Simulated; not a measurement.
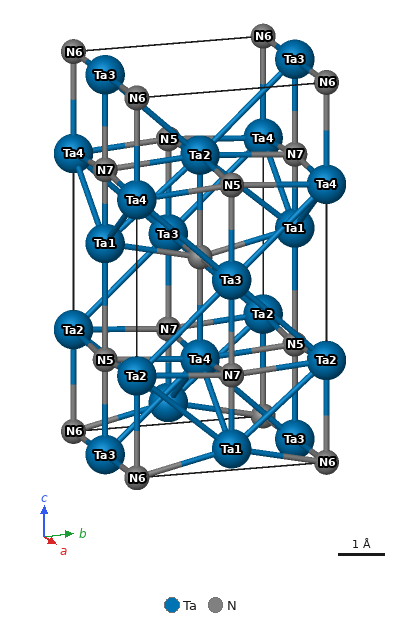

**Figure 1.** The input geometry (ball-and-stick view of the cell 2 times as large as that of the calculation, set on its symmetry axes, seen slightly off an axis; atoms are numbered from 1 in the order of the input). An atom can appear more than once, as a periodic image.

**Single-point calculation of Ta₄N₃**

- system: Ta₄N₃ (Imm2, 7 atoms in the cell)
- method: DFT r2SCAN, scalar-relativistic, plane waves, PAW, no spin polarisation

The structure derives from a Materials Project entry. It belongs to a series of runs on one base structure; here: atom 1 (Ta) moved +0.480 A along Cartesian [0 0 1]. Figures and captions count atoms from 1; the log counts them from 0 in places.

The program's output:
```
Engine: dft, x86_64-unknown-linux-gnu
Pseudopotentials: kind: paw
Pseudopotential: Ta, paw, valence charge 13, recommended cutoff 500 eV (meta_gga), Ta.paw
Pseudopotential: N, paw, valence charge 5, recommended cutoff 500 eV (meta_gga), N.paw
Functional definition: r2SCAN
  parameter k0 = 0.174
  parameter k1 = 0.065
  parameter a1 = 4.9479
  exchange = r2scan_x(k0 = k0, k1 = k1, a1 = a1)
  correlation = r2scan_c
Crystal: 7 atoms, lattice volume = 82.307 Å³
Basis set: ecut = 500 eV, 2103 PW (Γ), exchange–correlation on 160×160×160 points (64 copies of the dense FFT grid, shifted against one another)
Bands: 41, of which v1, the nominal top of the filled ones, is band 34 counted from 1 (33 counted from 0)
Symmetry: 4 space group operations
Space group: Imm2 (ITA 44), of the structure as read, at distance tolerance 4.3e-5 Å
k-points: 280 of 1728 (time reversal used)
Non-local potential: Ta, projectors of the file, l = 0: 3, l = 1: 2, l = 2: 2, l = 3: 1
Non-local potential: N, projectors of the file, l = 0: 2, l = 1: 2, l = 2: 1
PAW form: soft (Blöchl's): semilocal exchange-correlation on the pseudo side does not see the compensation charge
PAW frozen core: Ta, regenerated for the run's functional (the file was generated under x = pbe(κ = 0.804, μ = 0.2195149727645171), c = pbe(β = 0.06672455060314922))
PAW frozen core: N, regenerated for the run's functional (the file was generated under x = pbe(κ = 0.804, μ = 0.2195149727645171), c = pbe(β = 0.06672455060314922))
PAW one-centre angular grid: Ta, 590 points (default); XC on 160 Gauss nodes
PAW one-centre angular grid: N, 302 points (default); XC on 160 Gauss nodes
Initial density: superposition of atomic densities (neutral atoms: chi_scale 0, normalization atom), corrected by the library's trained network
Initial wavefunctions: pseudopotential atomic-orbital guess
Functional: x = r2scan, c = r2scan; τ floored in thin density (d = 2e-4 eV/Å³)
SCF iter   1: F=—  HF=-40935.546152 eV  |F-HF|=—  |Δ(HF+E_count)|=         —  Δρ=1.37e-2  dr2=1.50e-1  dr2_τ=5.61e-1  ethr=1.77e-3  ⟨swp⟩=5.7  Hψ=45503  notcnv=0
preconditioner: auto → Kerker (q_TF=auto, 2.636 Å⁻¹)  [metal: Δε(μ)=0.005 eV  Ē_g=9.451 eV  σ=0.150 eV  W_gap=0.02  n_scr=30 (ndim 8)  ℏωp=24.2 eV  f_vac=0.000  D(μ)=2.04/eV (n_scr^D=14)]
SCF iter   2: F=—  HF=-40935.776354 eV  |F-HF|=—  |Δ(HF+E_count)|=   2.30e-1  Δρ=8.89e-3  dr2=4.55e-2  dr2_τ=4.25e-3  ethr=2.23e-4  ⟨swp⟩=2.0  Hψ=18635  notcnv=0  defer=12
SCF iter   3: F=—  HF=-40935.783662 eV  |F-HF|=—  |Δ(HF+E_count)|=   7.31e-3  Δρ=3.47e-3  dr2=9.58e-3  dr2_τ=1.79e-3  ethr=6.79e-5  ⟨swp⟩=2.0  Hψ=15227  notcnv=0  defer=12
SCF iter   4: F=—  HF=-40935.784552 eV  |F-HF|=—  |Δ(HF+E_count)|=   8.90e-4  Δρ=8.25e-4  dr2=6.99e-4  dr2_τ=1.32e-4  ethr=1.43e-5  ⟨swp⟩=2.0  Hψ=15383  notcnv=0  defer=12
SCF iter   5: F=—  HF=-40935.784663 eV  |F-HF|=—  |Δ(HF+E_count)|=   1.11e-4  Δρ=3.26e-4  dr2=9.06e-5  dr2_τ=7.03e-6  ethr=1.04e-6  ⟨swp⟩=2.0  Hψ=16022  notcnv=0  defer=12
SCF iter   6: F=—  HF=-40935.784673 eV  |F-HF|=—  |Δ(HF+E_count)|=   1.05e-5  Δρ=1.04e-4  dr2=7.01e-6  dr2_τ=1.63e-6  ethr=1.35e-7  ⟨swp⟩=2.2  Hψ=16706  notcnv=0  defer=125
SCF iter   7: F=—  HF=-40935.784673 eV  |F-HF|=—  |Δ(HF+E_count)|=   2.80e-7  Δρ=2.48e-5  dr2=4.23e-7  dr2_τ=5.59e-8  ethr=1.05e-8  ⟨swp⟩=2.0  Hψ=16219  notcnv=0  defer=132
SCF iter   8: F=-40935.784674 eV  HF=-40935.784674 eV  |F-HF|=1.08e-8  |Δ(HF+E_count)|=   1.75e-7  Δρ=8.50e-6  dr2=5.57e-8  dr2_τ=7.51e-9  ethr=1.49e-10  ⟨swp⟩=15.8  Hψ=87226  notcnv=0
SCF 1 converged in 8 iterations: F = -40935.784674 eV  dr2 = 5.57e-8
  greatest PAW one-centre occupation: 0.998 electrons in one spin orbital (limit 2), on the Ta atom at site 0 (counted from 0), in its partial waves of l = 0
SCF converged after 8 iterations
Free energy (F): -40935.784674 eV
Harris-Foulkes:  -40935.784674 eV  (|F-HF|=1.08e-8)
Internal energy: -40935.761929 eV  (E = F + TS)
E sigma→0 (E₀):  -40935.773301 eV
Entropy (-TS):   -0.022744 eV (-3.249 meV/atom)
Fermi energy:    20.527742 eV
--- Per-component energies (eV) ---
  E_band       = -318.960481
  E_kinetic    = 1887.090063
  E_local      = -2547.590754  (includes V_loc(G=0)·N_el)
  E_nonlocal   = 199.771006
  E_hartree    = 890.451467
  E_xc         = -1004.415181
  E_vxc        = -1152.148674  (∫ρ·V_xc dr)
  E_paw        = -34083.132377  (= ΣΔE_a)
  E_vpaw       = -546.507805  (= ΣTr[D̂ρ^β])
  E_aug_tail   = 0.000346  (compensation charges beyond the density's cutoff)
  E_vtau       = 59.523022  (kinetic-family band-sum trace: ∫τ·v_τ [+ j·A + Jᵃ·Aᵃ] dr)
  E_ewald      = -6274.822684
  E_core_change = -3.113815  (= ΣΔE_core)
  E_smearing   = -0.022744  (= −TS)
  E_closure    = 0.000000  (closes the sum)
  Σ components = -40935.784674   (vs F -40935.784674, Δ=0.00e0)
--- Forces (eV/Å), atoms counted from 1 ---
  atom   1  Ta    -0.00000000     0.00000000   -18.56731437
  atom   2  Ta     0.00000000     0.00000000     0.93618667
  atom   3  Ta     0.00000000     0.00000000     0.18035775
  atom   4  Ta     0.00000000     0.00000000     2.77660258
  atom   5  N      0.00000000     0.00000000     1.06937795
  atom   6  N      0.00000000     0.00000000     0.72306806
  atom   7  N      0.00000000     0.00000000    12.88172007
  max |Σ_I F_I| component: 1.29e-6 eV/Å
--- Stress (GPa, compression-positive) ---
        3.532088       0.000000       0.000000
        0.000000       8.851088       0.000000
        0.000000       0.000000      50.422655
  P = ⅓ Tr σ = 20.9353 GPa (209.353 kbar)
--- Band table (eV; the first three rows and the last of 280) ---
  k-point 0: bands = ["-50.2982", "-50.0365", "-49.7940", "-49.4552", "-16.7202", "-16.5865", "-16.5411", "-16.1970", "-16.1894", "-16.0292", "-15.9462", "-15.9389", "-15.6243", "-15.5725", "-15.2429", "-14.9638", "1.2369", "2.8061", "3.2848", "12.8265", "12.8310", "13.0165", "13.8860", "15.0273", "15.0816", "15.0928", "15.4976", "16.2593", "16.3124", "16.3406", "18.7583", "19.1292", "19.7049", "20.1835", "20.2885", "20.7936", "21.7780", "21.9789", "23.6607", "23.8202", "24.0596"]
  k-point 1: bands = ["-50.2977", "-50.0360", "-49.7942", "-49.4559", "-16.7899", "-16.5386", "-16.5324", "-16.2122", "-16.1522", "-16.0326", "-15.9880", "-15.9037", "-15.6006", "-15.5825", "-15.2588", "-14.9703", "1.3318", "2.8761", "3.3522", "12.5603", "12.7966", "12.8628", "13.8886", "14.6635", "14.8241", "15.1559", "15.6357", "15.9539", "16.3453", "16.4825", "18.7447", "19.0927", "19.5659", "20.1007", "20.5868", "21.1380", "21.8460", "22.0493", "23.5582", "23.8004", "24.0356"]
  k-point 2: bands = ["-50.2964", "-50.0346", "-49.7949", "-49.4581", "-16.9188", "-16.5144", "-16.4436", "-16.2409", "-16.1483", "-16.0261", "-15.9755", "-15.8739", "-15.6182", "-15.5442", "-15.2988", "-14.9825", "1.5969", "3.0740", "3.5398", "11.9776", "12.5049", "12.5294", "13.8402", "14.0963", "14.4685", "14.8209", "15.2143", "15.7903", "16.2902", "17.1259", "18.7448", "19.1430", "19.3786", "19.9993", "21.2392", "21.5238", "21.9982", "22.3033", "23.5952", "23.8434", "24.1195"]
  k-point 279: bands = ["-50.2959", "-50.0341", "-49.7978", "-49.4563", "-16.6621", "-16.6379", "-16.6152", "-16.1689", "-16.1080", "-15.9823", "-15.9138", "-15.8803", "-15.7795", "-15.5201", "-15.3140", "-14.9763", "1.7032", "2.8159", "2.8538", "12.1509", "13.2530", "13.4310", "14.0782", "14.8816", "15.1386", "15.1871", "15.8760", "16.1436", "16.3402", "16.5141", "17.0391", "17.1859", "18.3317", "20.9218", "21.2336", "21.3431", "22.2082", "23.1435", "23.5442", "23.9618", "24.3423"]
```

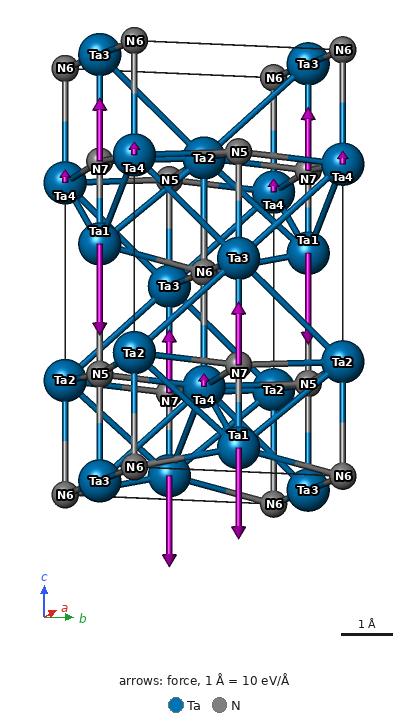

**Figure 2.** Forces on the atoms as pink arrows (ball-and-stick view of the cell 2 times as large as that of the calculation, set on its symmetry axes, seen at an oblique angle; atoms are numbered from 1 in the order of the input); the smallest are left out. The largest act on Ta1 (18.57 eV/Å); N7 (12.88 eV/Å). The geometry is not a stationary point of this energy.

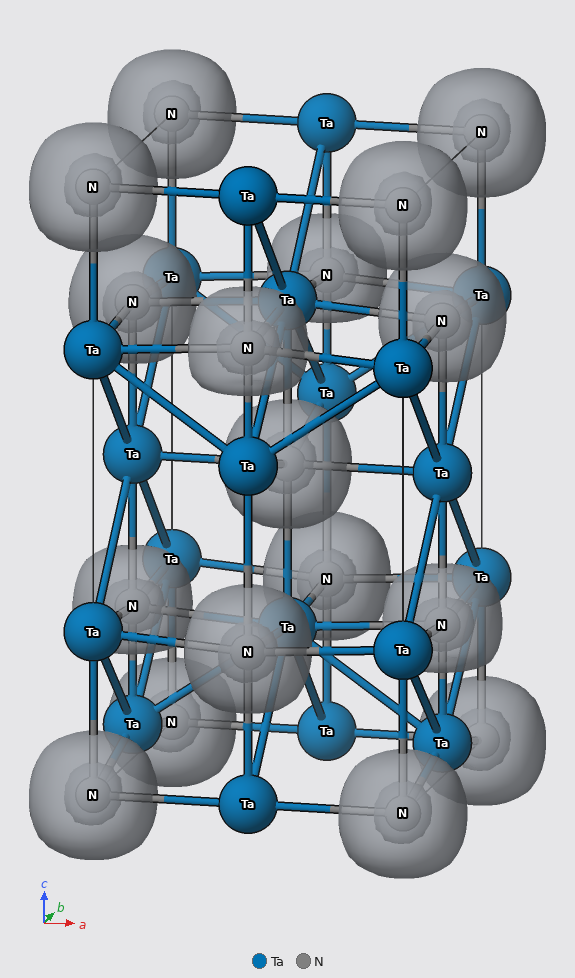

**Figure 3.** Isosurface of the ELF at 0.65 (grey), seen slightly off an axis. Core shells and regions of very low density are left out. Sticks mark near contacts. The outline is the cell set on symmetry axes. Values along some short contacts: Ta–N (1.67 Å): the ELF peaks at about 0.80 in the valence shell of N, 0.5 Å from its nucleus, and drops to about 0.40 between the two atoms. Ta–Ta (2.66 Å): the ELF is about 0.30 at the midpoint; no shared electron pair. In a PAW calculation such maps are meaningful between the atoms, not at the nuclei.

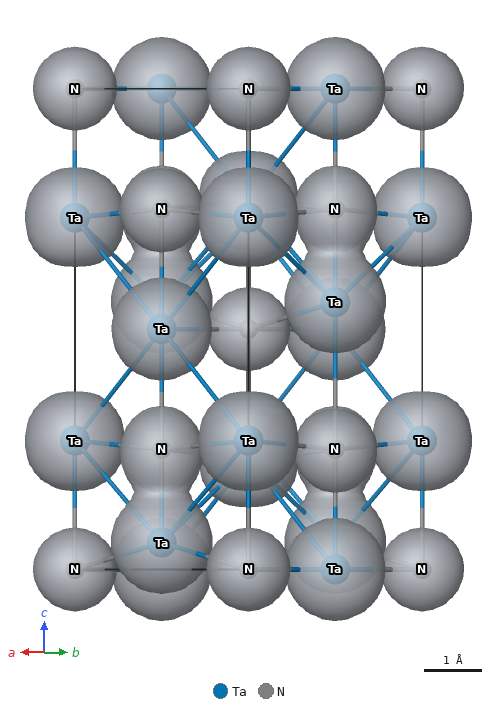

**Figure 4.** Isosurface of the valence charge density (pseudo) at 1 e/Å³ (grey), seen along [110]. Sticks mark near contacts. The outline is the cell set on symmetry axes. At this value the density breaks into separate islands; it holds about 65 % of the electrons treated as valence (semicore included). It is pinched off along the Ta–Ta (2.66 Å), Ta–Ta (2.85 Å) and Ta–Ta (2.96 Å) contacts. On the grid the lowest density along these lines, outside the cores, is 2 e/Å³ (Ta–N, 1.67 Å), 0.46 e/Å³ (Ta–Ta, 2.66 Å), 0.32 e/Å³ (Ta–Ta, 2.85 Å) and 0.31 e/Å³ (Ta–Ta, 2.96 Å).

This output came from the following input.

Input:
```yaml
crystal:
  lattice:
    - [-2.1900881922, 2.1900881922, 4.2899419987]
    - [2.1900881922, -2.1900881922, 4.2899419987]
    - [2.1900881922, 2.1900881922, -4.2899419987]
  atoms:
    - { symbol: Ta, position: [0.0559448123, 0.5559448123, 0.5] }
    - { symbol: Ta, position: [0.2681744161, 0.2681744161, 0.0] }
    - { symbol: Ta, position: [0.5, 0.0, 0.5] }
    - { symbol: Ta, position: [0.7318255839, 0.7318255839, 0.0] }
    - { symbol: "N", position: [0.75, 0.25, 0.5] }
    - { symbol: "N", position: [0.0, 0.0, 0.0] }
    - { symbol: "N", position: [0.25, 0.75, 0.5] }
basis:
  ecutwfc: 500
kpoints:
  mp_grid: { grid: [12, 12, 12] }
hamiltonian:
  xc: r2scan
scf:
  occupations: { method: gaussian, width: 0.15 }
output:
  forces: true
  stress: true
  eigenvalues: true
  write_density: true
  write_potential: true
  elf: true
  volumetric_format: npy
```

Run as:
```bash
dft run input.yaml --threads 2 --pin off --max-ram 5120MiB --backend cpu --events-out ev --progress --plain --runs-dir out
```

Results in brief:

- outcome: converged
- space group (tolerance 0.01 Å): Imm2 (44)
- electrons treated: 67
- free energy: −40935.7847 eV
- Fermi energy: 20.528 eV
- gap on the k-point mesh: none (metallic)
- pressure: 20.94 GPa
- largest force (length of the vector): 18.567 eV/Å
- hardware: 2 threads of Intel Xeon @ 2.50GHz (Skylake/Cascade Lake), 189 GiB of memory available, shared host
- wall time: 3.6 min (CPU time 7.1 min)
- peak memory: 1.2 GiB

Remarks:

Spin–orbit coupling is left out, which matters for Ta. The cell holds an odd number of electrons but the run has no spin polarisation.
